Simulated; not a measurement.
## Si$_{32}$C: geometry relaxation (part 4 of 4)

Continued. System: Si$_{32}$C (defect cell, 33 atoms in the cell). Method: DFT PBEsol, scalar-relativistic, plane waves, PAW, no spin polarisation; cutoff 420 eV, 3×3×3 k-mesh, Gaussian smearing of 0.02 eV. The structure derives from a Materials Project entry. It belongs to a series of runs on one base structure; here: C interstitial, charge +0, atoms relaxed at the host's cell.

Trajectory as extended XYZ, continued
```
33
Lattice="5.4338 5.4338 -5.4338 -5.4338 -5.4338 -5.4338 -5.4338 5.4338 5.4338" Properties=species:S:1:pos:R:3:forces:R:3 step=11 energy=-20130.71100
Si   -1.3348   -1.3245   -4.1272   -0.0802  -0.0860   0.0730
Si    1.3056    1.2974   -3.9652   -0.1022  -0.0525   0.1768
Si    4.1230    4.1228   -4.0477    0.0513   0.0653   0.0939
Si   -1.3138    4.0228   -4.1408   -0.0373  -0.0007  -0.0540
Si   -3.9731   -1.4182   -1.6463    0.0494  -0.0887  -0.1537
Si   -1.3595    1.3724   -1.3774   -0.0114   0.0161  -0.0178
Si    1.3444    4.1363   -1.3735   -0.0191   0.0175   0.1101
Si   -1.3269    1.3790   -6.8121   -0.0295   0.0607  -0.0722
Si   -4.0879   -4.0681   -4.1007    0.0379  -0.0065   0.0293
Si   -4.0396    4.1053   -1.3851    0.0107  -0.0157  -0.0601
Si   -1.4060    6.8947   -1.6273   -0.0661  -0.0169  -0.2339
Si   -4.0236    1.3338    1.2934    0.0352   0.0329  -0.0030
Si   -1.4173    4.1245    1.2831   -0.0103  -0.0228  -0.0241
Si   -4.0967    1.4381   -4.1349    0.0031  -0.0369  -0.0050
Si   -4.0644    4.0748    4.0543    0.0271  -0.0222  -0.0318
Si   -6.7410    1.3437   -1.3602    0.0386  -0.0133   0.0779
Si   -2.7184   -2.7053   -5.4443    0.0393   0.0122  -0.0915
Si    0.0258    0.0117   -5.4642    0.1200   0.1646  -0.1664
Si    2.6799    2.6807   -5.1511    0.0228   0.0465   1.0025
Si   -2.7023    2.7228   -5.4913   -0.0212  -0.0359  -0.0092
Si   -5.5175   -2.6885   -2.8252    0.1057  -0.0581  -0.0870
Si   -2.6939    0.1101   -2.8285    0.0783  -0.0640  -0.0549
Si   -0.0032    2.7382   -2.6888   -0.0457   0.0379   0.0431
Si    2.7391    5.4669   -2.7167   -0.0262  -0.0091   0.0453
Si    0.0128    0.0139   -0.0418   -0.0594  -0.0695  -0.0868
Si   -5.4109    2.7438   -2.7023    0.0062  -0.0272   0.0169
Si   -2.6954    5.3777   -2.8271    0.0022   0.0474  -0.0840
Si   -5.3277   -0.0924   -0.0463    0.1686  -0.1576  -0.1353
Si   -2.7196    2.7223   -0.0514   -0.0067   0.0104  -0.0459
Si   -0.0740    5.5438   -0.0339   -0.2043   0.1619  -0.1732
Si   -5.3382    2.7473    2.6044   -0.0152   0.0680  -0.0469
Si   -2.6920    5.4262    2.7489    0.0277  -0.0049   0.0322
C    -2.9180   -2.9258   -1.4537   -0.0895   0.0473  -0.0631
33
Lattice="5.4338 5.4338 -5.4338 -5.4338 -5.4338 -5.4338 -5.4338 5.4338 5.4338" Properties=species:S:1:pos:R:3:forces:R:3 step=13 energy=-20131.00100
Si   -1.3183   -1.3155   -4.2130    0.0345   0.0364  -0.0056
Si    1.2500    1.2590   -3.8496    0.0040  -0.0052   0.0309
Si    4.1910    4.1913   -3.8977   -0.0192  -0.0136   0.0166
Si   -1.3064    4.0258   -4.1891    0.0191   0.0068   0.0286
Si   -3.9369   -1.4915   -1.6677   -0.0360   0.0031   0.0213
Si   -1.4217    1.3380   -1.3981    0.0092  -0.0120   0.0038
Si    1.2979    4.1654   -1.3565    0.0024  -0.0194  -0.0222
Si   -1.3100    1.4362   -6.8460    0.0174  -0.0008  -0.0039
Si   -4.0836   -4.0806   -4.2015   -0.0670  -0.0609  -0.0149
Si   -3.9971    4.1269   -1.4121   -0.0065   0.0089  -0.0104
Si   -1.4914    6.9308   -1.6672    0.0245  -0.0268   0.0205
Si   -4.0295    1.3228    1.2660   -0.0189  -0.0017   0.0286
Si   -1.4099    4.1322    1.2442    0.0115   0.0096   0.0244
Si   -4.1135    1.4063   -4.1686   -0.0017  -0.0028   0.0291
Si   -4.0950    4.0164    4.0312   -0.0217   0.0081   0.0075
Si   -6.7032    1.2987   -1.3552   -0.0181   0.0089  -0.0218
Si   -2.7057   -2.7033   -5.5216    0.0243   0.0144   0.0654
Si    0.0708    0.0714   -5.5151   -0.0391  -0.0223  -0.0286
Si    2.7042    2.7175   -4.8191    0.0214   0.0063  -0.0584
Si   -2.7136    2.7092   -5.4971    0.0119   0.0161   0.0094
Si   -5.4813   -2.6944   -2.9094   -0.0117   0.0195   0.0461
Si   -2.7069    0.0530   -2.8869    0.0141   0.0011  -0.0046
Si   -0.0691    2.7556   -2.6515    0.0210   0.0012  -0.0255
Si    2.7101    5.5129   -2.6695    0.0137  -0.0440  -0.0124
Si   -0.0278   -0.0278   -0.0799    0.0106   0.0111  -0.0609
Si   -5.3555    2.7119   -2.6678   -0.0470   0.0073  -0.0120
Si   -2.6967    5.3904   -2.9103    0.0168  -0.0126   0.0472
Si   -5.2571   -0.1573   -0.0981   -0.0174  -0.0190  -0.0592
Si   -2.7270    2.7226   -0.0612    0.0213   0.0128   0.0085
Si   -0.1561    5.6116   -0.1003   -0.0280  -0.0229  -0.0567
Si   -5.3840    2.7301    2.5463    0.0083   0.0024  -0.0015
Si   -2.6807    5.3735    2.7772   -0.0003   0.0207  -0.0185
C    -2.8109   -2.8115   -1.1360    0.0469   0.0696   0.0301
33
Lattice="5.4338 5.4338 -5.4338 -5.4338 -5.4338 -5.4338 -5.4338 5.4338 5.4338" Properties=species:S:1:pos:R:3:forces:R:3 step=14 energy=-20131.01047
Si   -1.3113   -1.3083   -4.1978   -0.0293  -0.0313  -0.0033
Si    1.2500    1.2557   -3.8735    0.0060  -0.0079  -0.0207
Si    4.1878    4.1919   -3.8924    0.0210   0.0051  -0.0284
Si   -1.3012    4.0349   -4.1784   -0.0001  -0.0009  -0.0175
Si   -3.9392   -1.4828   -1.6687    0.0365  -0.0177  -0.0187
Si   -1.4237    1.3435   -1.4028   -0.0042   0.0026   0.0046
Si    1.3044    4.1457   -1.3531   -0.0021   0.0083   0.0107
Si   -1.3230    1.4345   -6.8442   -0.0195   0.0042   0.0091
Si   -4.1071   -4.1033   -4.1955    0.0427   0.0317   0.0022
Si   -4.0023    4.1131   -1.4109    0.0045  -0.0120   0.0139
Si   -1.4813    6.9309   -1.6711   -0.0380   0.0299  -0.0037
Si   -4.0282    1.3126    1.2617    0.0161   0.0063  -0.0223
Si   -1.4017    4.1355    1.2544   -0.0054   0.0037  -0.0148
Si   -4.1237    1.4087   -4.1716    0.0088   0.0062  -0.0261
Si   -4.0924    4.0137    4.0301    0.0122  -0.0040   0.0050
Si   -6.7229    1.3054   -1.3531    0.0060  -0.0046   0.0114
Si   -2.7075   -2.7070   -5.4862   -0.0239  -0.0148  -0.0079
Si    0.0572    0.0605   -5.5282    0.0234   0.0135   0.0109
Si    2.7176    2.7180   -4.8299   -0.0154  -0.0062  -0.0021
Si   -2.7102    2.7172   -5.4858   -0.0195   0.0062   0.0099
Si   -5.4841   -2.6988   -2.8949   -0.0007  -0.0113  -0.0185
Si   -2.7131    0.0632   -2.8900   -0.0128  -0.0095   0.0042
Si   -0.0601    2.7481   -2.6610    0.0140   0.0005  -0.0022
Si    2.7054    5.5012   -2.6678   -0.0168   0.0176   0.0118
Si   -0.0397   -0.0373   -0.0953   -0.0145  -0.0120   0.0130
Si   -5.3702    2.7079   -2.6682    0.0204  -0.0052   0.0086
Si   -2.7016    5.3873   -2.8950   -0.0144  -0.0011  -0.0188
Si   -5.2659   -0.1546   -0.1120   -0.0221   0.0143   0.0214
Si   -2.7198    2.7258   -0.0520    0.0066  -0.0128   0.0094
Si   -0.1557    5.6031   -0.1131    0.0194  -0.0162   0.0255
Si   -5.3717    2.7241    2.5424   -0.0092  -0.0015   0.0020
Si   -2.6885    5.3786    2.7709   -0.0081   0.0079  -0.0015
C    -2.7417   -2.7415   -1.1481    0.0182   0.0111   0.0327
33
Lattice="5.4338 5.4338 -5.4338 -5.4338 -5.4338 -5.4338 -5.4338 5.4338 5.4338" Properties=species:S:1:pos:R:3:forces:R:3 step=15 energy=-20131.01151
Si   -1.3175   -1.3163   -4.1987   -0.0008   0.0017  -0.0005
Si    1.2507    1.2510   -3.8802   -0.0100   0.0108   0.0041
Si    4.1932    4.1920   -3.8853   -0.0188   0.0067   0.0017
Si   -1.3026    4.0363   -4.1768    0.0072   0.0023  -0.0007
Si   -3.9381   -1.4840   -1.6721    0.0025  -0.0068   0.0074
Si   -1.4229    1.3405   -1.4052   -0.0008  -0.0022   0.0013
Si    1.3027    4.1455   -1.3569   -0.0058   0.0014   0.0026
Si   -1.3267    1.4351   -6.8407    0.0009   0.0026  -0.0008
Si   -4.1036   -4.1024   -4.1986   -0.0066  -0.0038   0.0005
Si   -4.0007    4.1104   -1.4081    0.0018   0.0039  -0.0007
Si   -1.4869    6.9332   -1.6640    0.0145  -0.0152  -0.0194
Si   -4.0258    1.3152    1.2578   -0.0026  -0.0090   0.0041
Si   -1.3995    4.1355    1.2558    0.0043  -0.0075  -0.0022
Si   -4.1226    1.4097   -4.1769    0.0076  -0.0015   0.0028
Si   -4.0961    4.0135    4.0268   -0.0042  -0.0003   0.0020
Si   -6.7212    1.3019   -1.3528   -0.0035  -0.0010  -0.0016
Si   -2.7106   -2.7096   -5.4936   -0.0013   0.0005  -0.0027
Si    0.0534    0.0551   -5.5277   -0.0018  -0.0003   0.0006
Si    2.7055    2.7345   -4.8217    0.0386  -0.0130   0.0189
Si   -2.7126    2.7230   -5.4864    0.0020   0.0031  -0.0003
Si   -5.4841   -2.7041   -2.8958    0.0009  -0.0002   0.0041
Si   -2.7158    0.0620   -2.8936    0.0012   0.0031  -0.0017
Si   -0.0581    2.7439   -2.6656   -0.0064  -0.0031   0.0077
Si    2.7040    5.5039   -2.6680    0.0045   0.0064   0.0065
Si   -0.0415   -0.0398   -0.0935    0.0000  -0.0003  -0.0009
Si   -5.3647    2.7033   -2.6651   -0.0073  -0.0046  -0.0073
Si   -2.7042    5.3884   -2.8933   -0.0004   0.0038   0.0014
Si   -5.2658   -0.1558   -0.1100   -0.0026   0.0025   0.0016
Si   -2.7138    2.7252   -0.0525    0.0012  -0.0016   0.0001
Si   -0.1540    5.6004   -0.1124   -0.0051   0.0017  -0.0023
Si   -5.3759    2.7186    2.5423   -0.0017  -0.0013  -0.0024
Si   -2.6892    5.3780    2.7702    0.0036   0.0068  -0.0057
C    -2.7201   -2.7162   -1.1385   -0.0110   0.0143  -0.0181
33
Lattice="5.4338 5.4338 -5.4338 -5.4338 -5.4338 -5.4338 -5.4338 5.4338 5.4338" Properties=species:S:1:pos:R:3:forces:R:3 step=16 energy=-20131.01205
Si   -1.3185   -1.3160   -4.1995   -0.0001  -0.0011   0.0014
Si    1.2502    1.2541   -3.8808    0.0015  -0.0020   0.0000
Si    4.1911    4.1941   -3.8831    0.0026   0.0003   0.0013
Si   -1.3014    4.0375   -4.1763   -0.0022  -0.0003  -0.0015
Si   -3.9376   -1.4843   -1.6692   -0.0008   0.0015  -0.0008
Si   -1.4237    1.3390   -1.4059    0.0000  -0.0005  -0.0011
Si    1.3004    4.1462   -1.3537   -0.0009   0.0003  -0.0021
Si   -1.3264    1.4358   -6.8404   -0.0004   0.0000  -0.0007
Si   -4.1055   -4.1030   -4.1991    0.0008  -0.0007   0.0004
Si   -4.0009    4.1098   -1.4071   -0.0007  -0.0003   0.0001
Si   -1.4861    6.9324   -1.6687   -0.0001  -0.0009  -0.0014
Si   -4.0257    1.3135    1.2581    0.0002   0.0017  -0.0020
Si   -1.3992    4.1341    1.2560   -0.0003   0.0004   0.0018
Si   -4.1218    1.4109   -4.1771   -0.0005  -0.0001   0.0009
Si   -4.0969    4.0133    4.0270    0.0001   0.0004   0.0001
Si   -6.7229    1.3019   -1.3552   -0.0008   0.0000   0.0016
Si   -2.7113   -2.7103   -5.4939   -0.0012   0.0006  -0.0004
Si    0.0532    0.0557   -5.5272    0.0000   0.0005  -0.0002
Si    2.7196    2.7242   -4.8220    0.0013   0.0008  -0.0075
Si   -2.7116    2.7246   -5.4862   -0.0005  -0.0018   0.0001
Si   -5.4831   -2.7037   -2.8945    0.0005  -0.0001   0.0001
Si   -2.7172    0.0612   -2.8939   -0.0003  -0.0011   0.0000
Si   -0.0590    2.7450   -2.6636   -0.0005   0.0003  -0.0021
Si    2.7019    5.5044   -2.6646   -0.0008   0.0015  -0.0003
Si   -0.0431   -0.0409   -0.0934   -0.0001   0.0006   0.0004
Si   -5.3654    2.7043   -2.6662   -0.0003  -0.0002   0.0033
Si   -2.7061    5.3877   -2.8941    0.0001  -0.0013   0.0002
Si   -5.2672   -0.1544   -0.1110   -0.0004   0.0001  -0.0008
Si   -2.7135    2.7238   -0.0523    0.0022   0.0005   0.0002
Si   -0.1562    5.6025   -0.1112    0.0007  -0.0006  -0.0005
Si   -5.3753    2.7191    2.5401    0.0011   0.0001   0.0002
Si   -2.6913    5.3777    2.7681   -0.0007   0.0006   0.0020
C    -2.7146   -2.7124   -1.1399    0.0005   0.0010   0.0074
```

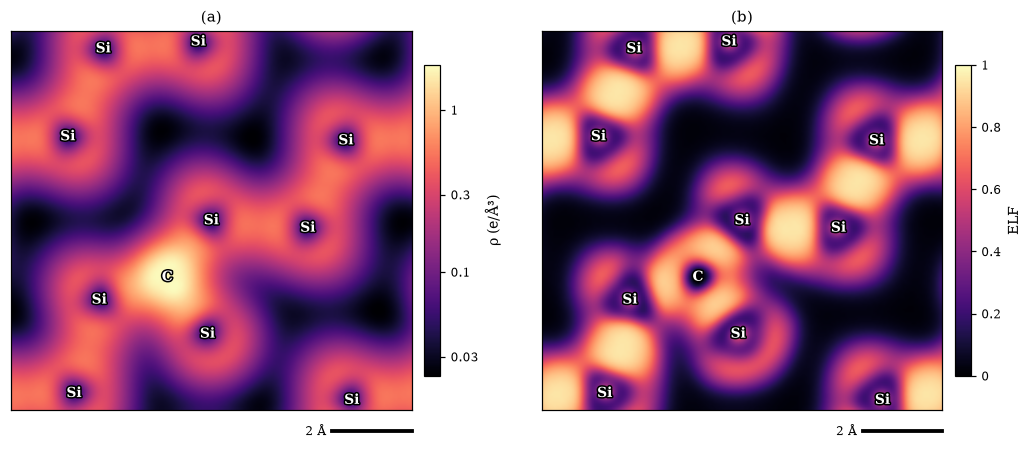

Figure 1. (a) valence pseudo-density; (b) electron localisation function on the (11̄0) plane of the calculation cell. Atoms in the plane: Si and C. Si–C (1.75 Å): ρ at the midpoint is about 1.1 e/Å³; the ELF peaks at about 0.90 between the atoms (a shared electron pair). Si–Si (2.39 Å): ρ is about 0.53 e/Å³ halfway, a local maximum along the line; the ELF peaks at about 0.95 between the atoms (localised, shared-pair bonding). Away from the nuclei the density in this plane falls to 0.02 e/Å³ at its lowest. The plotted fields are those of the smooth pseudo-waves, so they aren't physical inside the PAW spheres.

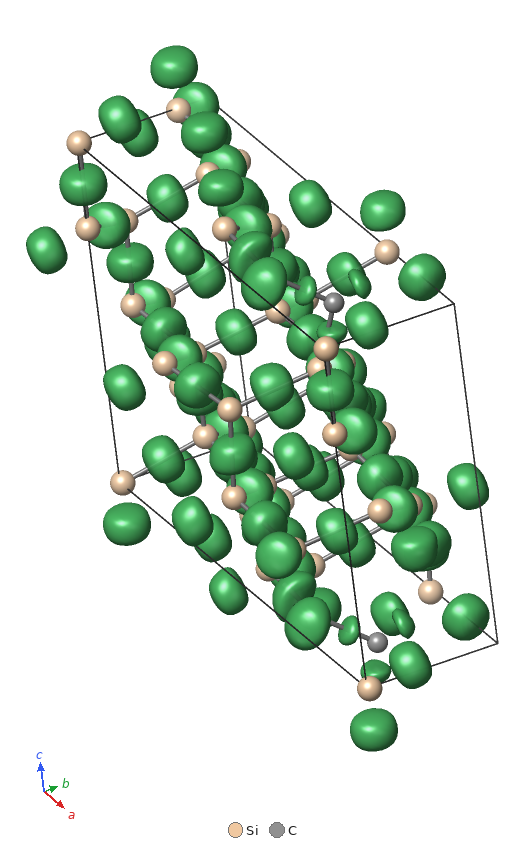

Figure 2. Isosurface of the electron localisation function at 0.85 (green), seen slightly off an axis. Only the valence region is drawn (cores and ρ < 0.01 e/Å³ removed). Sticks mark near contacts. The outline is the calculation cell.

Key numbers

```csv
quantity,value
outcome,converged
electrons treated,132
free energy,−20131.0120 eV
Fermi energy,6.526 eV
gap on the k-point mesh,none (metallic)
final volume,641.77 Å³
largest force (length of the vector) at the end,0.008 eV/Å
hardware,"4 threads of Intel Xeon (Granite Rapids), 32 GiB of memory available, shared host"
wall time,6 min (CPU time 23 min)
peak memory,2 GiB
```
